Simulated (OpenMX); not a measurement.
# A series of single points on ZnO

System: ZnO (P6₃mc, 4 atoms in the cell).
Method: Kohn-Sham DFT of a periodic cell, PBE, OpenMX 2013 PBE set, no spin polarisation (OpenMX 3.8.5).

The 7 runs differ only in the geometry, by an even scaling of the cell at fixed fractional positions. The structure derives from an entry of the Crystallography Open Database.

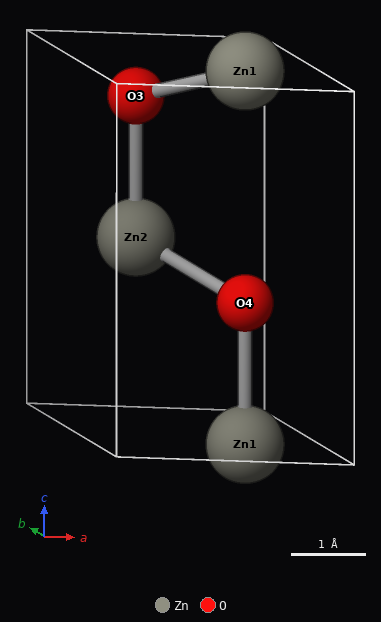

Figure 1. The structure of run 4 (ball-and-stick view of the cell of the calculation, seen slightly off an axis; atoms are numbered from 1 in the order of the input). An atom can appear more than once, as a periodic image.

### Input of run 4
```
System.CurrrentDirectory             ./
System.Name                          ZnO
DATA.PATH                            ./DFT_DATA13
level.of.stdout                      1
level.of.fileout                     1
Species.Number                       2
<Definition.of.Atomic.Species
  Zn  Zn6.0H-s2p2d1          Zn_PBE13H
  O   O6.0-s2p2              O_PBE13
Definition.of.Atomic.Species>

Atoms.Number                         4
Atoms.SpeciesAndCoordinates.Unit     FRAC
<Atoms.SpeciesAndCoordinates
    1  Zn    0.6666666667    0.3333333333    0.0000000000  10.000 10.000
    2  Zn    0.3333333333    0.6666666667    0.5000000000  10.000 10.000
    3  O     0.3333333333    0.6666666667    0.8790100000   3.000  3.000
    4  O     0.6666666667    0.3333333333    0.3790100000   3.000  3.000
Atoms.SpeciesAndCoordinates>

Atoms.UnitVectors.Unit               Ang
<Atoms.UnitVectors
     3.2493080000    0.0000000000    0.0000000000
    -1.6246540000    2.8139832727    0.0000000000
     0.0000000000    0.0000000000    5.2057090000
Atoms.UnitVectors>

scf.XcType                           GGA-PBE
scf.SpinPolarization                 off
scf.ElectronicTemperature            580.226
scf.energycutoff                     500.0
scf.maxIter                          100
scf.EigenvalueSolver                 band
scf.Kgrid                            9 9 5
scf.Mixing.Type                      rmm-diisk
scf.Init.Mixing.Weight               0.05
scf.Min.Mixing.Weight                0.001
scf.Max.Mixing.Weight                0.3
scf.Mixing.History                   25
scf.Mixing.StartPulay                8
scf.criterion                        1.0e-8
scf.stress.tensor                    on
MD.Type                              nomd
Band.dispersion                      on
Band.Nkpath                          9
<Band.kpath
   11   0.000000  0.000000  0.000000    0.500000  0.000000  0.000000  G M
    7   0.500000  0.000000  0.000000    0.333333  0.333333  0.000000  M K
   13   0.333333  0.333333  0.000000    0.000000  0.000000  0.000000  K G
    6   0.000000  0.000000  0.000000    0.000000  0.000000  0.500000  G A
   11   0.000000  0.000000  0.500000    0.500000  0.000000  0.500000  A L
    7   0.500000  0.000000  0.500000    0.333333  0.333333  0.500000  L H
   13   0.333333  0.333333  0.500000    0.000000  0.000000  0.500000  H A
    6   0.500000  0.000000  0.500000    0.500000  0.000000  0.000000  L M
    6   0.333333  0.333333  0.000000    0.333333  0.333333  0.500000  K H
Band.kpath>
```

Command:
```bash
openmx ZnO.dat -nt 1 > ZnO.std
```

Lattice vectors (Å) and fractional positions of run 4:
```
   3.249308    0.000000    0.000000
  -1.624654    2.813983    0.000000
   0.000000    0.000000    5.205709
Zn  0.666667  0.333333  0.000000
Zn  0.333333  0.666667  0.500000
O   0.333333  0.666667  0.879010
O   0.666667  0.333333  0.379010
```

Run 6 has the same physical settings and fractional positions; its lattice vectors (Å) are:
```
   3.292067    0.000000    0.000000
  -1.646033    2.851014    0.000000
   0.000000    0.000000    5.274213
```

### Results, with one run withheld

| run | volume per atom (Å³) | free energy per atom, from the lowest run given (meV) | gap on the mesh (eV) |
| --- | --- | --- | --- |
| 1 | 11.186 | 75.14 | 1.19 |
| 2 | 11.424 | 49.50 | 1.13 |
| 3 | 11.662 | 30.09 | 1.07 |
| 4 | 11.900 | 15.69 | 1.02 |
| 5 | 12.138 | 6.14 | 0.96 |
| 6 | 12.376 | ? | ? |
| 7 | 12.614 | 0.00 | 0.85 |

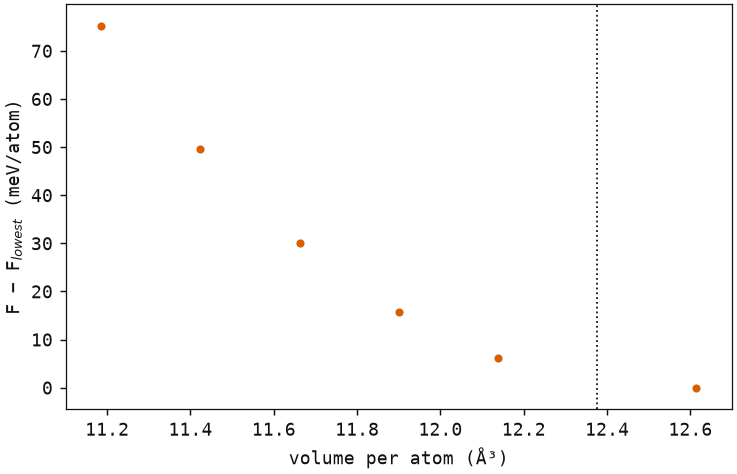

Figure 2. Free energy per atom of the runs given; the dotted line marks run 6.

What should run 6 give?

A cubic polynomial in V^(−2/3) (the Birch–Murnaghan form), fitted to the 6 runs given, misses them by at most 0.11 meV per atom. With x = V^(−2/3) − 0.19288 Å⁻², it reads F = 20.776 + 5316 x + 3.3855e+05 x² − 2955.3 x³ (meV per atom). At run 6 it gives 1.10 meV per atom, and the run itself gives 1.26. The fit has its minimum at 12.564 Å³ per atom, where V d²F/dV² gives 131 GPa. Cell shape and fractional positions are held, so this is the stiffness under even scaling; the relaxed bulk modulus wasn't computed. The gap on the mesh goes, without turning, from 1.19 eV in run 1 to 0.85 eV in run 7; run 6 has 0.90 eV. These are gaps of this functional on this mesh, which can miss the band edges; they aren't the measured gap.

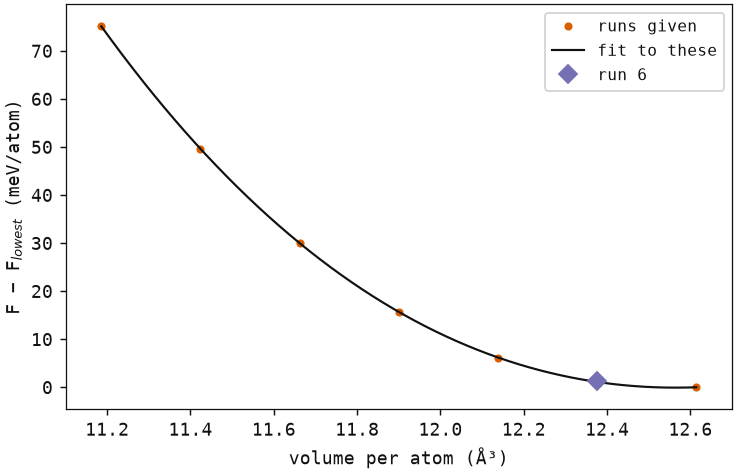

Figure 3. The fit and the withheld run.

### Some lines of the output (run 6)
```
[...]
  Cell_Volume =    334.058191210316 (Bohr^3)
        Total energy (Hartree) at MD = 1
   kloop=0
   kloop=1
   kloop=202
```

Notes: With a small basis of atomic orbitals these values can differ much from converged plane-wave results.

Wall times with 4 atoms in the input: PBE single point (6 runs), 1.8 to 2.1 min each; PBE band structure, 2.3 min. They ran on one thread of Intel Xeon Platinum 8259CL (Skylake/Cascade Lake). Each time covers all that its run computed. The hosts were shared with other jobs, which can slow a run.
